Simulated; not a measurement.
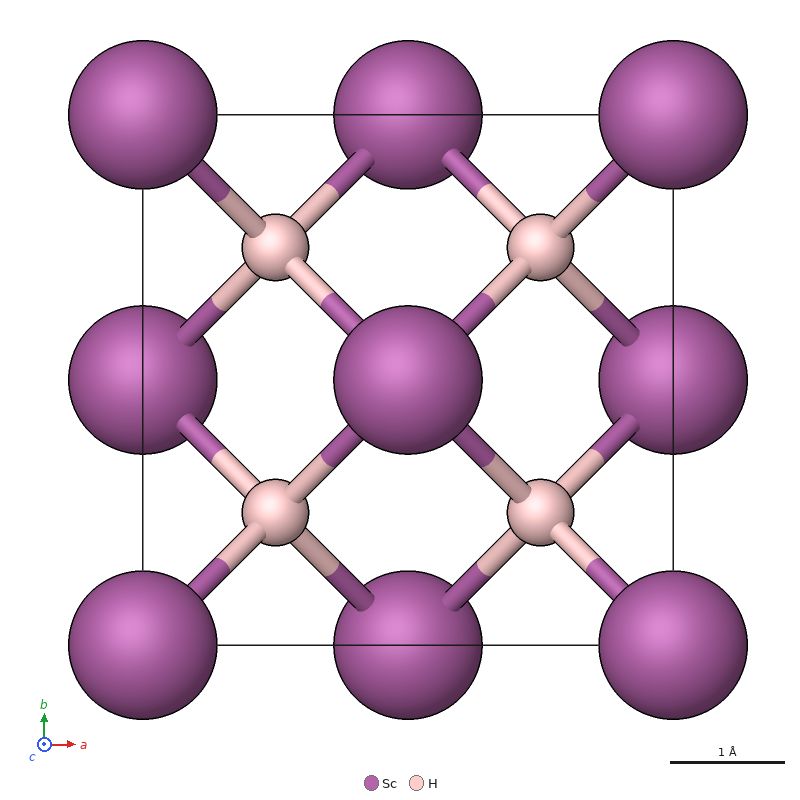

This ball-and-stick model is shown along the c axis. The parallelepiped is the conventional unit cell.

Lattice: a = 4.69 Å, b = 4.69 Å, c = 4.69 Å, α = 90.00°, β = 90.00°, γ = 90.00°.

A stick is drawn for H–Sc up to 2.56 Å (cut-off distances).

The composition is ScH₂.

Question: Identify the Bravais lattice.

Answer: Face-centred cubic.

Question: What are the neighbours of H?

Answer: Each H has four Sc in a tetrahedral arrangement at about 2.0 Å.

Question: What extended units do the bonds make?

Answer: The bonds build a three-dimensional framework.

It goes back to a structure as deposited in the Crystallography Open Database. Later steps of the study changed the cell or its atoms. A calculation with the program used it as input.

At this level of theory the cell isn't at rest (compressed, at 5 GPa), so its distances can differ from those at equilibrium, the more so the softer the solid.

Run time: the r2SCAN single point behind this (6 atoms in its input) took 11 s on one thread (processor not recorded). The program was a development build.
